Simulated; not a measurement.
# Single-point calculation, with input and output: RbBiS2

RbBiS2 (R-3m, 4 atoms in the cell), computed with DFT PBE, scalar-relativistic, plane waves, PAW, no spin polarisation.

The structure derives from a Materials Project entry. It belongs to a series of runs on one base structure; here: a random strain and shift of atoms, as far as a chosen symmetry allows.

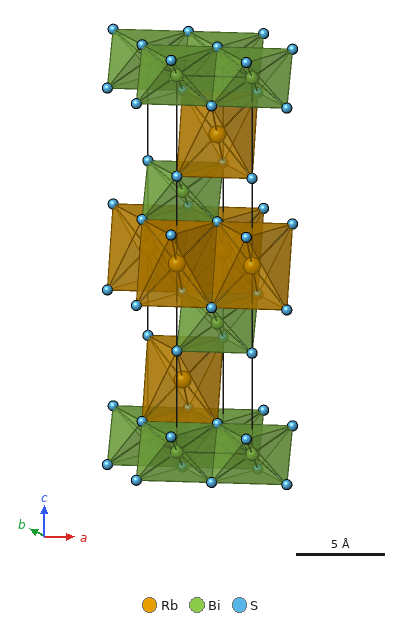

**Figure 1.** The structure (polyhedral view of the cell 3 times as large as that of the calculation, set on its symmetry axes, seen slightly off an axis; polyhedra are completed across the faces of the cell).

**Input file**
```yaml
crystal:
  lattice:
    - [2.1746107799, 1.2555121191, 7.3792239411]
    - [-2.1746107799, 1.2555121191, 7.3792239411]
    - [0.0, -2.5110242382, 7.3792239411]
  atoms:
    - { symbol: Rb, position: [0.5, 0.5, 0.5] }
    - { symbol: Bi, position: [0.0, 0.0, 0.0] }
    - { symbol: S, position: [0.7320162968, 0.7320162968, 0.7320162968] }
    - { symbol: S, position: [0.2679837032, 0.2679837032, 0.2679837032] }
basis:
  ecutwfc: 420
kpoints:
  mp_grid: { grid: [9, 9, 9] }
hamiltonian:
  xc: pbe
scf:
  occupations: { method: gaussian, width: 0.02 }
output:
  forces: true
  stress: true
  eigenvalues: true
```

Run as:
```bash
dft run input.yaml --threads 1 --pin off --max-ram 1331MiB --backend cpu --events-out ev --progress --plain --runs-dir out
```

**What the program printed**
```
basis.fft_grid_basis auto: the FFT boxes are laid along the combinations [[1, 0, -1], [0, 1, -1], [0, 0, 1]] of the cell's own vectors, 4.349, 4.349 and 7.795 Å long. The dense box has 30×30×54 points. Along the cell's own vectors, as sized, it would have 54×54×54, 3.24 times as many. Of the 12 symmetry operations that the crystal satisfies within crystal.symmetry.tolerance (time reversal apart; of a slab, those that keep its plane) the dense box along the cell's own vectors carries 12, and the one as laid loses 8 of those. basis.fft_grid_basis: typed keeps the cell's own vectors: state it where this run's energies or levels are differenced outside the engine with another run's, or held beside a run that keeps those vectors.
Engine: dft, x86_64-unknown-linux-gnu
Pseudopotentials: kind: paw
Pseudopotential: Rb, paw, valence charge 9, recommended cutoff 420 eV (normal), Rb.paw
Pseudopotential: Bi, paw, valence charge 15, recommended cutoff 420 eV (normal), Bi.paw
Pseudopotential: S, paw, valence charge 6, recommended cutoff 420 eV (normal), S.paw
Functional definition: PBE
  parameter kappa = 0.804
  parameter beta = 0.06672455060314922
  exchange = pbe_x(kappa = kappa, mu = beta*pi^2/3)
  correlation = pbe_c(beta = beta)
Crystal: 4 atoms, lattice volume = 120.883 Å³
Basis set: ecut = 420 eV, 2371 PW (Γ), FFT grids on a1−a3, a2−a3, a3, exchange–correlation on 60×60×108 points (8 copies of the dense FFT grid, shifted against one another)
Bands: 22, of which v1, the nominal top of the filled ones, is band 18 counted from 1 (17 counted from 0)
Symmetry: 12 space group operations
Space group: R-3m (ITA 166), of the structure as read, at distance tolerance 4.9e-5 Å
k-points: 85 of 729
Non-local potential: Rb, projectors of the file, l = 0: 3, l = 1: 2, l = 2: 2
Non-local potential: Bi, projectors of the file, l = 0: 2, l = 1: 2, l = 2: 2, l = 3: 2
Non-local potential: S, projectors of the file, l = 0: 2, l = 1: 2, l = 2: 2
PAW form: soft (Blöchl's): semilocal exchange-correlation on the pseudo side does not see the compensation charge
PAW one-centre angular grid: Rb, 110 points (default); XC on 64 Gauss nodes
PAW one-centre angular grid: Bi, 590 points (default); XC on 64 Gauss nodes
PAW one-centre angular grid: S, 110 points (default); XC on 64 Gauss nodes
Initial density: superposition of atomic densities (neutral atoms: chi_scale 0, normalization atom), corrected by the library's trained network
Initial wavefunctions: pseudopotential atomic-orbital guess
Functional: x = pbe(κ = 0.804, μ = 0.2195149727645171), c = pbe(β = 0.06672455060314922)
SCF iter   1: F=—  HF=-17471.088176 eV  |F-HF|=—  |Δ(HF+E_count)|=         —  Δρ=7.05e-4  dr2=3.48e-4  ethr=1.77e-3  ⟨swp⟩=7.5  Hψ=9954  notcnv=0
preconditioner: auto → Resta (q_TF=auto, 2.230 Å⁻¹)  ε∞=3.9  [insulator: Δε(μ)=0.954 eV  Ē_g=9.679 eV  σ=0.020 eV  W_gap=1.00  n_scr=28 (ndim 8)  ℏωp=16.5 eV  f_vac=0.044  D(μ)=0.00/eV (n_scr^D=0)  ε∞_Penn≈3.9]
SCF iter   2: F=—  HF=-17471.086628 eV  |F-HF|=—  |Δ(HF+E_count)|=   1.55e-3  Δρ=4.24e-4  dr2=1.43e-4  ethr=9.66e-7  ⟨swp⟩=3.0  Hψ=5044  notcnv=0
SCF iter   3: F=—  HF=-17471.086817 eV  |F-HF|=—  |Δ(HF+E_count)|=   1.88e-4  Δρ=1.35e-4  dr2=1.72e-5  ethr=3.97e-7  ⟨swp⟩=2.0  Hψ=3315  notcnv=0
SCF iter   4: F=—  HF=-17471.086751 eV  |F-HF|=—  |Δ(HF+E_count)|=   6.60e-5  Δρ=5.47e-5  dr2=2.87e-6  ethr=4.77e-8  ⟨swp⟩=2.0  Hψ=2890  notcnv=0
SCF iter   5: F=—  HF=-17471.086752 eV  |F-HF|=—  |Δ(HF+E_count)|=   1.26e-6  Δρ=2.30e-5  dr2=6.50e-7  ethr=7.98e-9  ⟨swp⟩=2.0  Hψ=3309  notcnv=0
SCF iter   6: F=-17471.086752 eV  HF=-17471.086752 eV  |F-HF|=1.79e-8  |Δ(HF+E_count)|=   2.87e-7  Δρ=2.67e-6  dr2=1.33e-8  ethr=2.78e-10  ⟨swp⟩=4.0  Hψ=9124  notcnv=0
SCF 1 converged in 6 iterations: F = -17471.086752 eV  dr2 = 1.33e-8
  greatest PAW one-centre occupation: 0.990 electrons in one spin orbital (limit 2), on the Bi atom at site 1 (counted from 0), in its partial waves of l = 2
SCF converged after 6 iterations
Free energy (F): -17471.086752 eV
Harris-Foulkes:  -17471.086752 eV  (|F-HF|=1.79e-8)
Internal energy: -17471.086752 eV  (E = F + TS)
E sigma→0 (E₀):  -17471.086752 eV
Fermi energy:    5.852062 eV
--- Per-component energies (eV) ---
  E_band       = -222.806572
  E_kinetic    = 705.467602
  E_local      = -2657.393556  (includes V_loc(G=0)·N_el)
  E_nonlocal   = 792.432240
  E_hartree    = 862.999894
  E_xc         = -477.098489
  E_vxc        = -456.950127  (∫ρ·V_xc dr)
  E_paw        = -14480.928021  (= ΣΔE_a)
  E_vpaw       = -332.363118  (= ΣTr[D̂ρ^β])
  E_aug_tail   = -0.000438  (compensation charges beyond the density's cutoff)
  E_ewald      = -2216.565985
  E_smearing   = -0.000000  (= −TS)
  E_closure    = -0.000000  (closes the sum)
  Σ components = -17471.086752   (vs F -17471.086752, Δ=0.00e0)
--- Forces (eV/Å), atoms counted from 1 ---
  atom   1  Rb     0.00000000     0.00000000     0.00000000
  atom   2  Bi    -0.00000000     0.00000000     0.00000000
  atom   3  S      0.00000000    -0.00000000     0.16484172
  atom   4  S      0.00000000     0.00000000    -0.16484172
  max |Σ_I F_I| component: 5.55e-17 eV/Å
--- Stress (GPa, compression-positive) ---
       -1.714538       0.000000      -0.000000
        0.000000      -1.714538       0.000000
       -0.000000       0.000000       1.243755
  P = ⅓ Tr σ = -0.7284 GPa (-7.284 kbar)
--- Band table (eV; the first three rows and the last of 85) ---
  k-point 0: bands = ["-20.4427", "-17.0066", "-16.9811", "-16.9811", "-16.9548", "-16.9548", "-7.3319", "-5.8498", "-4.4608", "-4.4608", "-4.1853", "-2.3558", "3.9766", "3.9766", "4.1817", "4.4357", "4.4357", "4.9450", "6.4369", "8.1988", "8.1988", "9.8932"]
  k-point 1: bands = ["-20.4402", "-17.0056", "-16.9824", "-16.9813", "-16.9554", "-16.9530", "-7.2410", "-5.8001", "-4.5026", "-4.4700", "-4.2108", "-2.5049", "3.3608", "3.7048", "4.0596", "4.5803", "4.7884", "4.9369", "6.8862", "7.9973", "8.3663", "10.2049"]
  k-point 2: bands = ["-20.4339", "-17.0032", "-16.9857", "-16.9820", "-16.9565", "-16.9483", "-6.9746", "-5.6836", "-4.5922", "-4.4930", "-4.2761", "-2.9375", "2.8032", "3.2841", "3.5902", "4.6977", "4.7508", "5.1233", "7.3472", "8.5732", "8.7619", "10.5659"]
  k-point 84: bands = ["-20.4402", "-17.0056", "-16.9824", "-16.9814", "-16.9554", "-16.9530", "-7.2987", "-5.5652", "-4.5154", "-4.4701", "-4.4678", "-2.4069", "3.5089", "3.7112", "4.1414", "4.4136", "4.5869", "4.9517", "6.8392", "8.2396", "8.2507", "9.9983"]
```

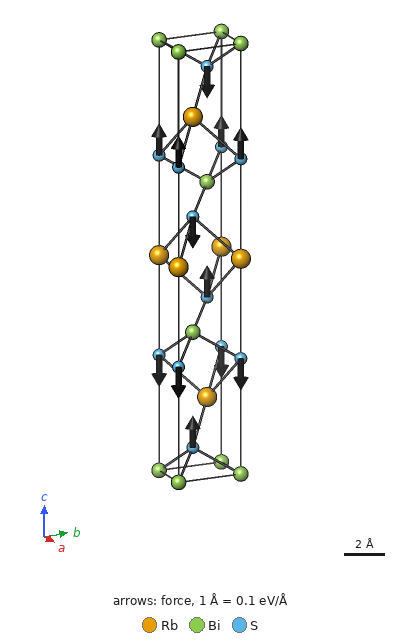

**Figure 2.** Forces on the atoms as black arrows (ball-and-stick view of the cell 3 times as large as that of the calculation, set on its symmetry axes, seen slightly off an axis). The largest act on S3, S4 (0.16 eV/Å). Atoms are counted from 1 in the order of the input and aren't labelled in the picture. The geometry is not a stationary point of this energy.

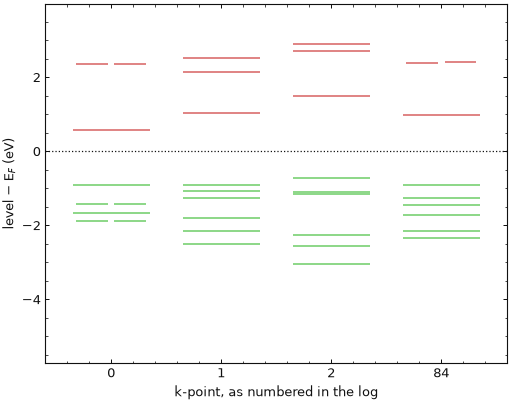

**Figure 3.** Kohn–Sham levels near the Fermi level (dotted) at the few k-points that the log prints; levels within 0.02 eV of each other stand side by side. Among these points the highest filled and lowest empty levels are 1.31 eV apart; the gap on the full mesh, 0.95 eV, has an edge at a point that isn't printed.

**Results in brief**

| quantity | value |
| --- | --- |
| outcome | converged |
| space group (tolerance 0.01 Å) | R-3m (166) |
| electrons treated | 36 |
| free energy | −17471.0868 eV |
| Fermi energy | 5.852 eV |
| gap on the k-point mesh | 0.95 eV |
| pressure | −0.73 GPa |
| largest force (length of the vector) | 0.165 eV/Å |
| hardware | 1 thread of an x86-64 CPU, shared host |
| wall time | 6.5 s |
| peak memory | 0.66 GiB |

**Notes**

Spin–orbit coupling is left out, which matters for Bi.
